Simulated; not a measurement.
CoO

Input

```
crystal:
  lattice:
    - [-0.83588, 1.5075, -2.45466]
    - [-2.59, -1.5075, 0.0]
    - [-4.34412, 1.5075, 2.45466]
  atoms:
    - { symbol: Co, position: [0.0, 0.0, 0.0], spin: 3.0 }
    - { symbol: Co, position: [0.5, 0.0, 0.5], spin: -3.0 }
    - { symbol: O, position: [0.0, 0.5, 0.5] }
    - { symbol: O, position: [0.5, 0.5, 0.0] }
magnetization:
  spin_polarized: true
hamiltonian:
  xc: pbe
  pseudopotentials: { kind: paw }
basis:
  ecutwfc: 420
kpoints:
  mp_grid: { grid: [7, 9, 5] }
scf:
  occupations: { method: gaussian, width: 0.1 }
  lower_state_search: "off"
output:
  forces: true
  stress: true
  write_density: true
  write_potential: true
  elf: true
  volumetric_format: npy
```

Run with:

```sh
dft run input.yaml --threads 2 --pin off --max-ram 5120MiB --backend cpu --events-out ev --progress --plain --runs-dir out
```

Below, planes, directions and counts refer to the cell of the magnetic structure (a = 4.21 Å, b = 4.27 Å, c = 4.27 Å, α = 90.04°, β = 89.95°, γ = 90.05°).

Space group I4/mmm (the run itself found P-1); computed pressure about −2 GPa in this cell; spin-polarised.

These are results of DFT, PBE, PAW, plane waves, scalar-relativistic, not measurements.

Core electrons are frozen (PAW), and the valence fields are smoothed inside the atomic spheres.

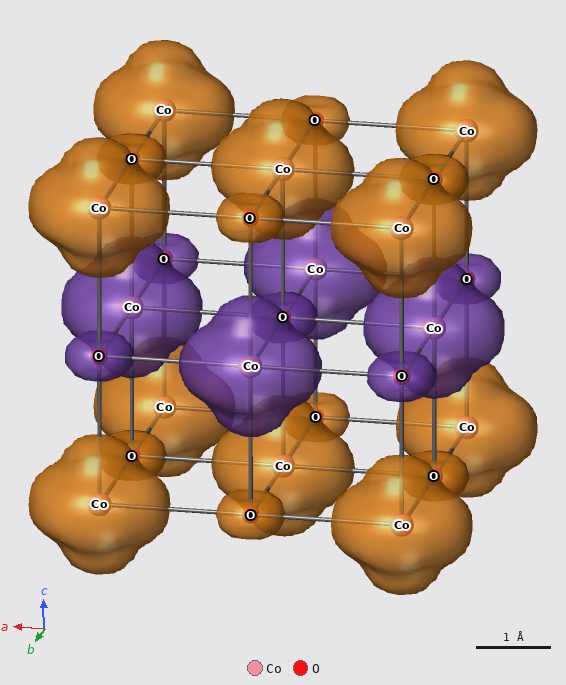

Figure 1. Isosurfaces of the magnetisation density (up minus down) at +0.1 (orange) and −0.1 e/Å³ (purple), seen at an oblique angle. Sticks mark near contacts.

Q: Where is the spin, and how is it ordered?

A: The largest spin moments sit on Co: +2.2 μB (×2) and −2.2 μB (×2) in one cell of 8 atoms, with smaller moments on O (±0.11 μB): antiferromagnetic in this solution, which needn't be the ground state, with some nearest magnetic neighbours parallel and some opposed. The cell of the calculation (4 atoms) carries 0.0 μB of net spin moment.

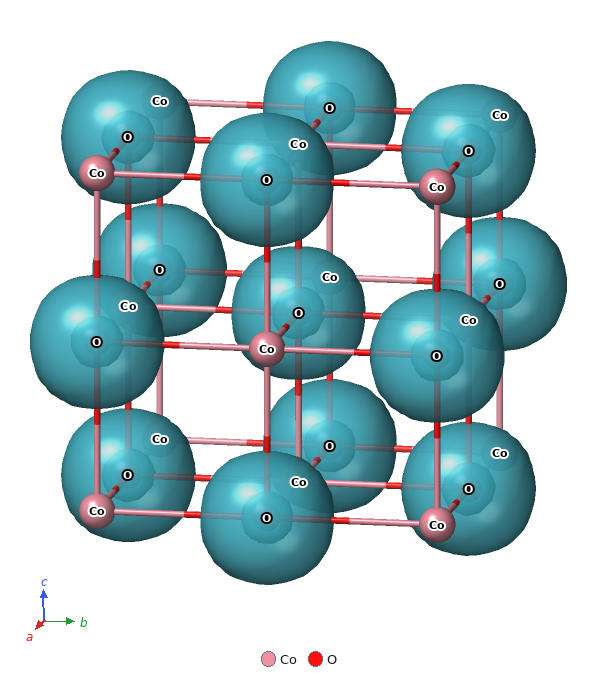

Figure 2. Isosurface of the electron localisation function at 0.65 (cyan), seen slightly off an axis. Only the valence region is drawn (cores and ρ < 0.01 e/Å³ removed). Sticks mark near contacts.

Q: What do the ELF domains correspond to?

A: At this value the surface marks out four regions wrapped around O (the valence shell of each), counted in one cell of 8 atoms. Any copies at cell faces, edges or corners count once.


Co–O (2.11 Å): the ELF peaks at about 0.80 in the valence shell of O, 0.6 Å from its nucleus, and is about 0.15 at the midpoint; no shared electron pair shows on this line.

Q: Metal or insulator at this level of theory?

A: It has no gap at the Fermi level in this calculation; for some compounds with open d or f shells that is a failure of the functional, or of the magnetic order tried, and not a property.

The run behind this (4 atoms in its input) took 5.3 s on 2 threads of Intel Xeon 6975P-C (Granite Rapids). The host was shared, so the time is rough. The program was a development build.
